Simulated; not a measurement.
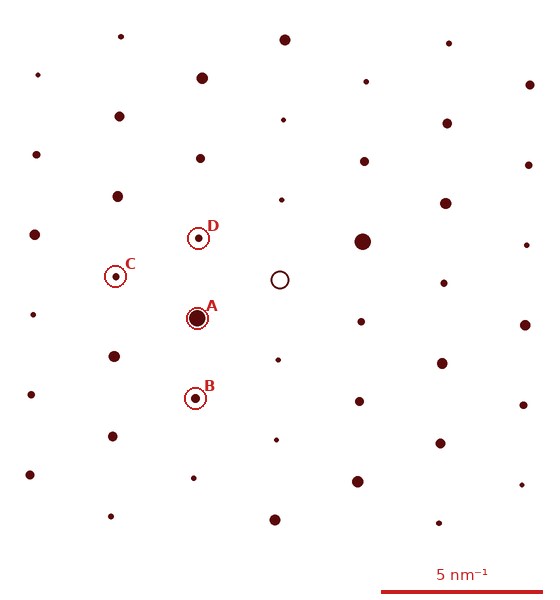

Kinematic zone-axis pattern, calculated for 100 keV electrons with B = 0.3 Å². The zone axis points towards the electron source and the pattern is seen from the source side.

PbI₂, space group P-3m1 (No. 164), a = 4.63 Å, c = 7.30 Å (hexagonal axes). Structure: coordinates from a relaxation with DFT, PAW plane waves, r2scan.

| atom | site | symmetry | x | y | z |
| --- | --- | --- | --- | --- | --- |
| Pb | 1a | -3m. | 0.0000 | 0.0000 | 0.0000 |
| I | 2d | 3m. | 0.3333 | 0.6667 | 0.2548 |

Spot A is indexed -1 0 1 and spot B -1 -1 1.

> What are the indices of the remaining marked spots?

C = 3A − B = -2 1 2 (d = 1.954 Å). D = 2A − B = -1 1 1 (d = 3.513 Å).

> Find the zone axis.

The cross product of A and B is parallel to [101]; every spot obeys hu + kv + lw = 0.

Cost: the run behind this (3 atoms in its input) needed 52 s of wall time on 2 threads of Arm Neoverse V1, with a peak memory of 0.76 GiB. The host was shared with other jobs. The program was a development build.
